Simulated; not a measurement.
Ag: geometry relaxation (part 3 of 3)

The same run, continued: Ag (8 atoms in the cell); DFT PBE, scalar-relativistic, plane waves, PAW, no spin polarisation; cutoff 420 eV, 1×1×13 k-mesh, Gaussian smearing of 0.05 eV. The structure derives from an entry of the Crystallography Open Database. It belongs to a series of runs on one base structure; here: wire along [0 0 1], 8 atoms a period.

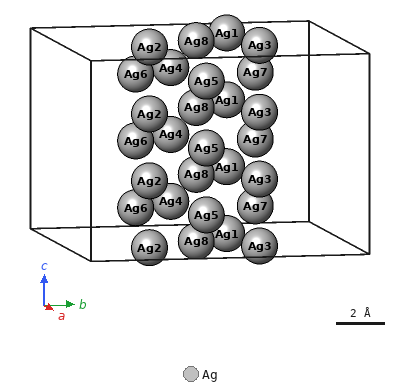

The geometry at step 13 of the log (spheres-only view of the 3 repeat of the cell, with the vacuum cut short, seen slightly off an axis; atoms are numbered from 1 in the order of the input).

## Trajectory as extended XYZ, continued
```
8
Lattice="13.1000 0.0000 0.0000 0.0000 13.4000 0.0000 0.0000 0.0000 3.5334" Properties=species:S:1:pos:R:3:forces:R:3 step=5 energy=-60719.48495 pressure_GPa=-0.05
Ag    4.3563    8.8437    0.0000   -0.0870   0.0371   0.0000
Ag    8.6997    4.5110    0.0000    0.0376  -0.0875   0.0000
Ag    8.6314    8.7851    0.0000    0.0302   0.0302   0.0000
Ag    4.4170    6.6780    1.7667   -0.1368  -0.0954   0.0000
Ag    8.7942    6.6434    1.7667    0.2296  -0.0250   0.0000
Ag    6.5338    4.5671    1.7667   -0.0946  -0.1368   0.0000
Ag    6.4889    8.9433    1.7667   -0.0260   0.2291   0.0000
Ag    6.5523    6.7020    0.0000    0.0471   0.0483   0.0000
8
Lattice="13.1000 0.0000 0.0000 0.0000 13.4000 0.0000 0.0000 0.0000 3.3359" Properties=species:S:1:pos:R:3:forces:R:3 step=6 energy=-60719.73473 pressure_GPa=-0.05
Ag    4.2609    8.8603    0.0000   -0.1279   0.0400   0.0000
Ag    8.7172    4.4159    0.0000    0.0412  -0.1281   0.0000
Ag    8.6752    8.8295    0.0000   -0.0027  -0.0024   0.0000
Ag    4.3694    6.6343    1.6680   -0.0307  -0.1480   0.0000
Ag    8.9101    6.6029    1.6680    0.1947   0.0502   0.0000
Ag    6.4911    4.5196    1.6680   -0.1481  -0.0314   0.0000
Ag    6.4476    9.0591    1.6680    0.0497   0.1945   0.0000
Ag    6.6020    6.7520    0.0000    0.0239   0.0254   0.0000
8
Lattice="13.1000 0.0000 0.0000 0.0000 13.4000 0.0000 0.0000 0.0000 3.1369" Properties=species:S:1:pos:R:3:forces:R:3 step=7 energy=-60720.06097 pressure_GPa=-0.19
Ag    4.1574    8.8551    0.0000   -0.1753   0.0528   0.0000
Ag    8.7127    4.3124    0.0000    0.0537  -0.1751   0.0000
Ag    8.7161    8.8707    0.0000    0.1390   0.1398   0.0000
Ag    4.3428    6.5518    1.5684   -0.0629  -0.2288   0.0000
Ag    9.0548    6.5731    1.5684    0.2163   0.0709   0.0000
Ag    6.4091    4.4929    1.5684   -0.2288  -0.0642   0.0000
Ag    6.4173    9.2038    1.5684    0.0706   0.2167   0.0000
Ag    6.6633    6.8137    0.0000   -0.0125  -0.0121   0.0000
8
Lattice="13.1000 0.0000 0.0000 0.0000 13.4000 0.0000 0.0000 0.0000 2.9347" Properties=species:S:1:pos:R:3:forces:R:3 step=8 energy=-60720.44822 pressure_GPa=0.06
Ag    4.0756    8.8548    0.0000   -0.1057  -0.0417   0.0000
Ag    8.7128    4.2307    0.0000   -0.0408  -0.1058   0.0000
Ag    8.7778    8.9327    0.0000    0.0746   0.0746   0.0000
Ag    4.3015    6.4704    1.4673   -0.0911  -0.1557   0.0000
Ag    9.1667    6.5640    1.4673    0.2282   0.0768   0.0000
Ag    6.3280    4.4513    1.4673   -0.1557  -0.0916   0.0000
Ag    6.4079    9.3158    1.4673    0.0758   0.2281   0.0000
Ag    6.7033    6.8539    0.0000    0.0147   0.0152   0.0000
8
Lattice="13.1000 0.0000 0.0000 0.0000 13.4000 0.0000 0.0000 0.0000 2.7793" Properties=species:S:1:pos:R:3:forces:R:3 step=9 energy=-60720.47608 pressure_GPa=0.85
Ag    4.1508    8.7089    0.0000    0.0077   0.0651   0.0000
Ag    8.5669    4.3060    0.0000    0.0653   0.0093   0.0000
Ag    8.8448    9.0000    0.0000    0.2178   0.2224   0.0000
Ag    4.2210    6.2875    1.3897   -0.1182   0.0081   0.0000
Ag    9.3058    6.6556    1.3897    0.1554  -0.2356   0.0000
Ag    6.1454    4.3698    1.3897    0.0084  -0.1173   0.0000
Ag    6.4981    9.4548    1.3897   -0.2321   0.1532   0.0000
Ag    6.7407    6.8910    0.0000   -0.1043  -0.1052   0.0000
8
Lattice="13.1000 0.0000 0.0000 0.0000 13.4000 0.0000 0.0000 0.0000 2.8803" Properties=species:S:1:pos:R:3:forces:R:3 step=10 energy=-60720.40186 pressure_GPa=-0.95 accepted=F
Ag    4.1086    8.6985    0.0000    0.2623  -0.2170   0.0000
Ag    8.5567    4.2641    0.0000   -0.2182   0.2607   0.0000
Ag    8.9821    9.1387    0.0000   -0.3792  -0.3831   0.0000
Ag    4.1797    6.2029    1.4402   -0.0981   0.5138   0.0000
Ag    9.3957    6.6066    1.4402   -0.2907   0.2056   0.0000
Ag    6.0609    4.3286    1.4402    0.5141  -0.0957   0.0000
Ag    6.4498    9.5442    1.4402    0.2024  -0.2921   0.0000
Ag    6.7400    6.8900    0.0000    0.0076   0.0079   0.0000
8
Lattice="13.1000 0.0000 0.0000 0.0000 13.4000 0.0000 0.0000 0.0000 2.8631" Properties=species:S:1:pos:R:3:forces:R:3 step=11 energy=-60720.55852 pressure_GPa=-0.04
Ag    4.1598    8.7215    0.0000    0.0285  -0.0241   0.0000
Ag    8.5742    4.3231    0.0000   -0.0263   0.0312   0.0000
Ag    8.8887    9.0465    0.0000   -0.0223  -0.0250   0.0000
Ag    4.2113    6.3025    1.4315   -0.0341   0.0278   0.0000
Ag    9.2846    6.6510    1.4315    0.0129   0.0217   0.0000
Ag    6.1540    4.3530    1.4315    0.0300  -0.0305   0.0000
Ag    6.4899    9.4210    1.4315    0.0201   0.0195   0.0000
Ag    6.7110    6.8550    0.0000   -0.0088  -0.0205   0.0000
8
Lattice="13.1000 0.0000 0.0000 0.0000 13.4000 0.0000 0.0000 0.0000 2.8610" Properties=species:S:1:pos:R:3:forces:R:3 step=12 energy=-60720.56189 pressure_GPa=0.01
Ag    4.2078    8.6835    0.0000    0.0115   0.0175   0.0000
Ag    8.5392    4.3684    0.0000    0.0187   0.0100   0.0000
Ag    8.9068    9.0639    0.0000    0.0004   0.0035   0.0000
Ag    4.1839    6.2729    1.4305   -0.0172   0.0029   0.0000
Ag    9.2895    6.6787    1.4305    0.0060  -0.0014   0.0000
Ag    6.1285    4.3290    1.4305    0.0021  -0.0183   0.0000
Ag    6.5181    9.4325    1.4305    0.0006   0.0032   0.0000
Ag    6.6999    6.8446    0.0000   -0.0220  -0.0173   0.0000
8
Lattice="13.1000 0.0000 0.0000 0.0000 13.4000 0.0000 0.0000 0.0000 2.8612" Properties=species:S:1:pos:R:3:forces:R:3 step=13 energy=-60720.56334 pressure_GPa=-0.02
Ag    4.2281    8.6812    0.0000    0.0043   0.0001   0.0000
Ag    8.5384    4.3873    0.0000    0.0007   0.0043   0.0000
Ag    8.9295    9.0871    0.0000    0.0106   0.0105   0.0000
Ag    4.1644    6.2640    1.4306    0.0036  -0.0064   0.0000
Ag    9.2765    6.6990    1.4306   -0.0182   0.0033   0.0000
Ag    6.1213    4.3105    1.4306   -0.0064   0.0044   0.0000
Ag    6.5391    9.4208    1.4306    0.0036  -0.0174   0.0000
Ag    6.6763    6.8237    0.0000    0.0018   0.0012   0.0000
8
Lattice="13.1000 0.0000 0.0000 0.0000 13.4000 0.0000 0.0000 0.0000 2.8622" Properties=species:S:1:pos:R:3:forces:R:3 step=14 energy=-60720.57678 pressure_GPa=-0.11
Ag    4.3373    8.6487    0.0000   -0.0720  -0.0442   0.0000
Ag    8.5136    4.4886    0.0000   -0.0525  -0.0567   0.0000
Ag    9.0668    9.2261    0.0000    0.0611   0.0506   0.0000
Ag    4.0713    6.2061    1.4311    0.0544   0.0133   0.0000
Ag    9.1881    6.8134    1.4311   -0.1226   0.0612   0.0000
Ag    6.0727    4.2233    1.4311    0.0127   0.0603   0.0000
Ag    6.6570    9.3417    1.4311    0.0545  -0.1152   0.0000
Ag    6.5667    6.7257    0.0000    0.0644   0.0306   0.0000
8
Lattice="13.1000 0.0000 0.0000 0.0000 13.4000 0.0000 0.0000 0.0000 2.8640" Properties=species:S:1:pos:R:3:forces:R:3 step=15 energy=-60720.61984 pressure_GPa=-0.17
Ag    4.3816    8.6407    0.0000   -0.0689  -0.0404   0.0000
Ag    8.5069    4.5331    0.0000   -0.0532  -0.0513   0.0000
Ag    9.2015    9.3613    0.0000   -0.0072  -0.0156   0.0000
Ag    4.0245    6.1823    1.4320    0.0320   0.0438   0.0000
Ag    9.0585    6.9142    1.4320   -0.1298   0.1273   0.0000
Ag    6.0515    4.1766    1.4320    0.0415   0.0368   0.0000
Ag    6.7584    9.2158    1.4320    0.1193  -0.1288   0.0000
Ag    6.4906    6.6496    0.0000    0.0663   0.0281   0.0000
8
Lattice="13.1000 0.0000 0.0000 0.0000 13.4000 0.0000 0.0000 0.0000 2.8580" Properties=species:S:1:pos:R:3:forces:R:3 step=16 energy=-60720.62230 pressure_GPa=-0.02
Ag    4.3805    8.6598    0.0000    0.0758  -0.0524   0.0000
Ag    8.5210    4.5387    0.0000   -0.0503   0.0724   0.0000
Ag    9.3151    9.4760    0.0000   -0.1113  -0.1145   0.0000
Ag    4.0054    6.1952    1.4290   -0.0653   0.0197   0.0000
Ag    8.8994    7.0139    1.4290    0.2036  -0.0148   0.0000
Ag    6.0602    4.1534    1.4290    0.0152  -0.0671   0.0000
Ag    6.8562    9.0509    1.4290   -0.0233   0.2004   0.0000
Ag    6.4359    6.5858    0.0000   -0.0445  -0.0437   0.0000
8
Lattice="13.1000 0.0000 0.0000 0.0000 13.4000 0.0000 0.0000 0.0000 2.8526" Properties=species:S:1:pos:R:3:forces:R:3 step=17 energy=-60720.64152 pressure_GPa=0.01
Ag    4.3998    8.6396    0.0000    0.0139  -0.0062   0.0000
Ag    8.4988    4.5564    0.0000   -0.0055   0.0140   0.0000
Ag    9.2794    9.4382    0.0000    0.0085   0.0089   0.0000
Ag    3.9996    6.1862    1.4263   -0.0190   0.0083   0.0000
Ag    8.9534    7.0051    1.4263    0.0310  -0.0373   0.0000
Ag    6.0477    4.1473    1.4263    0.0066  -0.0200   0.0000
Ag    6.8469    9.1039    1.4263   -0.0368   0.0301   0.0000
Ag    6.4481    6.5970    0.0000    0.0013   0.0022   0.0000
8
Lattice="13.1000 0.0000 0.0000 0.0000 13.4000 0.0000 0.0000 0.0000 2.8533" Properties=species:S:1:pos:R:3:forces:R:3 step=18 energy=-60720.64227 pressure_GPa=-0.01
Ag    4.4005    8.6378    0.0000   -0.0013   0.0005   0.0000
Ag    8.4951    4.5557    0.0000   -0.0002  -0.0014   0.0000
Ag    9.2745    9.4317    0.0000   -0.0009  -0.0013   0.0000
Ag    3.9988    6.1882    1.4266    0.0005  -0.0001   0.0000
Ag    8.9667    6.9941    1.4266    0.0015   0.0013   0.0000
Ag    6.0468    4.1468    1.4266   -0.0002   0.0006   0.0000
Ag    6.8377    9.1167    1.4266    0.0013   0.0012   0.0000
Ag    6.4534    6.6025    0.0000   -0.0007  -0.0009   0.0000
8
Lattice="13.1000 0.0000 0.0000 0.0000 13.4000 0.0000 0.0000 0.0000 2.8511" Properties=species:S:1:pos:R:3:forces:R:3 step=19 energy=-60720.63939 pressure_GPa=0.05 accepted=F
Ag    4.3732    8.6500    0.0000    0.0416   0.0075   0.0000
Ag    8.5035    4.5302    0.0000    0.0123   0.0329   0.0000
Ag    9.2478    9.4039    0.0000    0.0358   0.0381   0.0000
Ag    4.0187    6.2069    1.4255   -0.0043  -0.0352   0.0000
Ag    8.9758    6.9740    1.4255    0.0239  -0.0250   0.0000
Ag    6.0611    4.1654    1.4255   -0.0352  -0.0067   0.0000
Ag    6.8177    9.1218    1.4255   -0.0243   0.0256   0.0000
Ag    6.4757    6.6213    0.0000   -0.0498  -0.0372   0.0000
8
Lattice="13.1000 0.0000 0.0000 0.0000 13.4000 0.0000 0.0000 0.0000 2.8532" Properties=species:S:1:pos:R:3:forces:R:3 step=20 energy=-60720.64227 pressure_GPa=-0.01
Ag    4.4003    8.6387    0.0000    0.0001   0.0002   0.0000
Ag    8.4946    4.5547    0.0000   -0.0001  -0.0002   0.0000
Ag    9.2745    9.4304    0.0000    0.0002  -0.0001   0.0000
Ag    3.9990    6.1892    1.4266    0.0003  -0.0002   0.0000
Ag    8.9674    6.9932    1.4266    0.0002   0.0000   0.0000
Ag    6.0462    4.1473    1.4266   -0.0004   0.0003   0.0000
Ag    6.8379    9.1171    1.4266    0.0002   0.0002   0.0000
Ag    6.4537    6.6029    0.0000   -0.0004  -0.0002   0.0000
8
Lattice="13.1000 0.0000 0.0000 0.0000 13.4000 0.0000 0.0000 0.0000 2.8532" Properties=species:S:1:pos:R:3:forces:R:3 step=21 energy=-60720.63190 pressure_GPa=-0.03
Ag    4.4003    8.6387    0.0000    0.0000   0.0003   0.0000
Ag    8.4946    4.5547    0.0000    0.0000  -0.0002   0.0000
Ag    9.2745    9.4304    0.0000    0.0002  -0.0001   0.0000
Ag    3.9990    6.1892    1.4266    0.0002  -0.0002   0.0000
Ag    8.9674    6.9932    1.4266    0.0002   0.0000   0.0000
Ag    6.0462    4.1473    1.4266   -0.0005   0.0003   0.0000
Ag    6.8379    9.1171    1.4266    0.0001   0.0001   0.0000
Ag    6.4537    6.6029    0.0000   -0.0003  -0.0001   0.0000
```

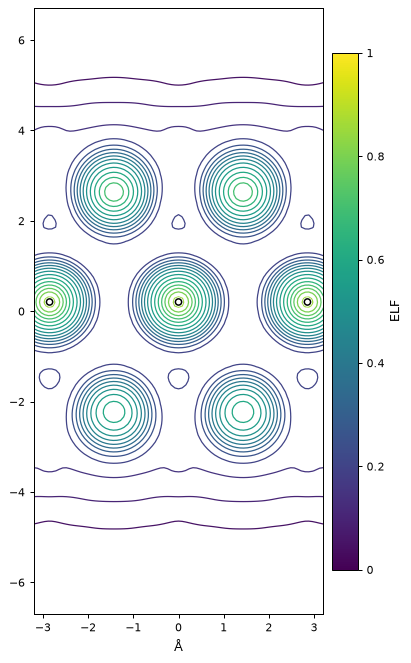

ELF on the (100) plane of the calculation cell, a cut from vacuum to vacuum. Circles mark the nuclei in the plane (Ag). The section cuts through Ag sites. Ag–Ag (2.85 Å): the ELF is about 0.15 at the midpoint; no shared electron pair. The strong features right at Ag lie inside the PAW spheres (semicore, d or f shells) and say nothing about bonding. The plotted fields are those of the smooth pseudo-waves, so they aren't physical inside the PAW spheres.

The run was set up as follows.

## The input
```yaml
crystal:
  lattice:
    - [13.1, 0.0, 0.0]
    - [0.0, 13.4, 0.0]
    - [0.0, 0.0, 4.1471786766]
  atoms:
    - { symbol: Ag, position: [0.3417107375, 0.654745473, 0.0] }
    - { symbol: Ag, position: [0.6582892625, 0.345254527, 0.0] }
    - { symbol: Ag, position: [0.6582892625, 0.654745473, 0.0] }
    - { symbol: Ag, position: [0.3417107375, 0.5, 0.5] }
    - { symbol: Ag, position: [0.6582892625, 0.5, 0.5] }
    - { symbol: Ag, position: [0.5, 0.345254527, 0.5] }
    - { symbol: Ag, position: [0.5, 0.654745473, 0.5] }
    - { symbol: Ag, position: [0.5, 0.5, 0.0] }
basis:
  ecutwfc: 420
kpoints:
  mp_grid: { grid: [1, 1, 13] }
hamiltonian:
  xc: pbe
scf:
  occupations: { method: gaussian, width: 0.05 }
output:
  forces: true
  stress: true
  eigenvalues: true
  populations: true
  write_density: true
  write_potential: true
  elf: true
  volumetric_format: npy
relax:
  adjacent_minimum: "off"
  f_tol: 0.02
  max_steps: 45
  cell: { fix: [a, b, alpha, beta, gamma], stress_tol: 0.03 }
```

Command:
```bash
dft run input.yaml --threads 4 --pin off --max-ram 11264MiB --backend cpu --events-out ev --progress --plain --runs-dir out
```

## Summary

| quantity | value |
| --- | --- |
| outcome | converged |
| electrons treated | 152 |
| free energy | −60720.6319 eV |
| Fermi energy | 1.595 eV |
| gap on the k-point mesh | none (metallic) |
| final volume | 500.85 Å³ |
| largest force (length of the vector) at the end | 0.001 eV/Å |
| hardware | 4 threads of Intel Xeon @ 2.70GHz, 189 GiB of memory available, shared host |
| wall time | 5.8 min (CPU time 22 min) |
| peak memory | 1.7 GiB |

## Notes

Warnings of the run: the exchange-correlation potential is rough where the density is thin.
